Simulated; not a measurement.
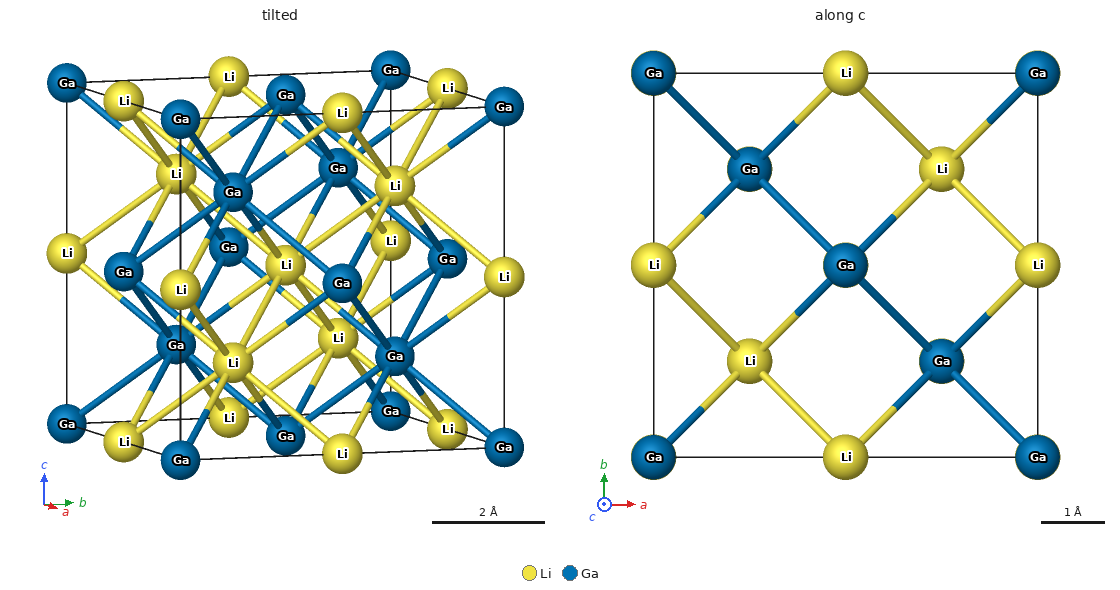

The crystal in a ball-and-stick representation, seen slightly off an axis and along the c axis. Atoms at the boundary of the conventional unit cell (the box) are drawn once for each face, edge or corner they touch. Cell: a = 6.16 Å, b = 6.16 Å, c = 6.16 Å, α = 90.00°, β = 90.00°, γ = 90.00°.

The model was built from a structure as deposited in the Crystallography Open Database. Earlier steps of the study may have refined or changed the cell and positions. It was the input of a calculation with the program.

What structure is drawn here?

Its composition is LiGa. Its lattice is face-centred cubic, its space group Fd-3m (No. 227). Counting shared atoms by their share gives 8 Li, 8 Ga, or 16 atoms. Li is surrounded by four Li and four Ga in a cubic arrangement (about 2.7 Å to Li, 2.7 Å to Ga). Each Ga atom is coordinated by four Li and four Ga in a cubic arrangement (about 2.7 Å to Li, 2.7 Å to Ga). The bonds build a three-dimensional framework.

Results below were computed with an electronic-structure code, DFT PBEsol, scalar-relativistic, plane waves, PAW; the settings were a kinetic-energy cutoff of 420 eV, k-points about 0.15 Å⁻¹ apart, Gaussian smearing of 0.1 eV, no spin polarisation.

What is the band gap, if any?

No gap: in this calculation bands cross the Fermi level.

State the Bader charges by element.

Li +0.83 e; Ga -0.83 e.

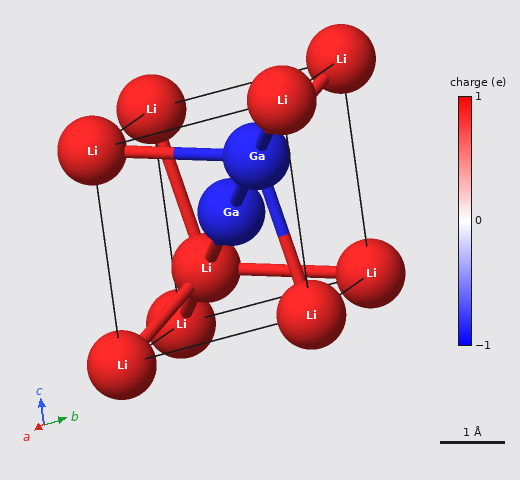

The atoms coloured by those charges. The run's cell of 4 atoms is drawn, so axes and origin can differ from the first picture.

Does the calculation find this structure at rest?

Yes. All forces vanish to within 0.01 eV/Å. The pressure is 0.0 GPa, close to zero.

Cost: a run of the PBEsol single point behind this (4 atoms in its input) needed 52 s on one thread of Arm Neoverse V1, with a peak memory of 0.42 GiB. Command: `dft run input.yaml --threads 1 --pin off --max-ram 2560MiB --backend cpu --events-out ev --progress --plain --runs-dir out`. The host was shared, so the time is rough. The program was a development build.
